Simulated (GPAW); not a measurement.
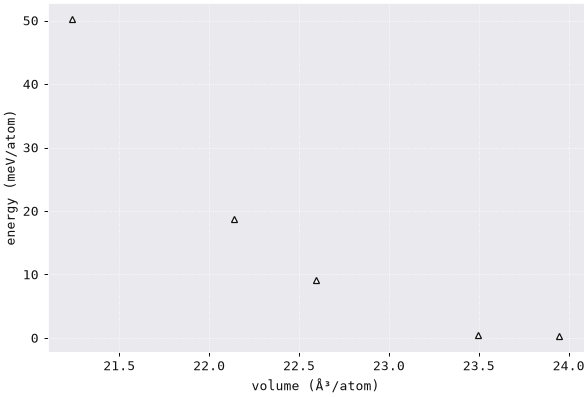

The figure shows the energy against volume for Ca₃SnO, space group Pm-3m (No. 221).

Cell as given: a = 4.834 Å, b = 4.834 Å, c = 4.834 Å, α = 90.00°, β = 90.00°, γ = 90.00°; 5 atoms.

Method: PAW DFT in plane waves, on a grid or in atomic orbitals, no spin polarisation; energies at scaled volumes of the given cell, shape and fractions fixed, counted from the fit's minimum, third-order Birch-Murnaghan fit (GPAW 26.7.0). Level: vdW-DF2.

k mesh 4×4×4; occupations Fermi–Dirac; smearing width 0.05 eV; potentials GPAW PAW data sets (gpaw data 1.2.1); wave cutoff 800 eV; program settings basis pw.

The points at volume 21.69 Å³/atom and 23.04 Å³/atom are left out of the plot. What values does the calculation give there?

| volume (Å³/atom) | energy (meV/atom) |
| --- | --- |
| 21.69 | 32.26 |
| 23.04 | 3.14 |

Time and hardware: the vdW-DF2 equation of state behind this (5 atoms in its input) took 2.7 min on one thread of Intel Xeon Platinum 8581C (Emerald Rapids). The host was shared with other jobs.
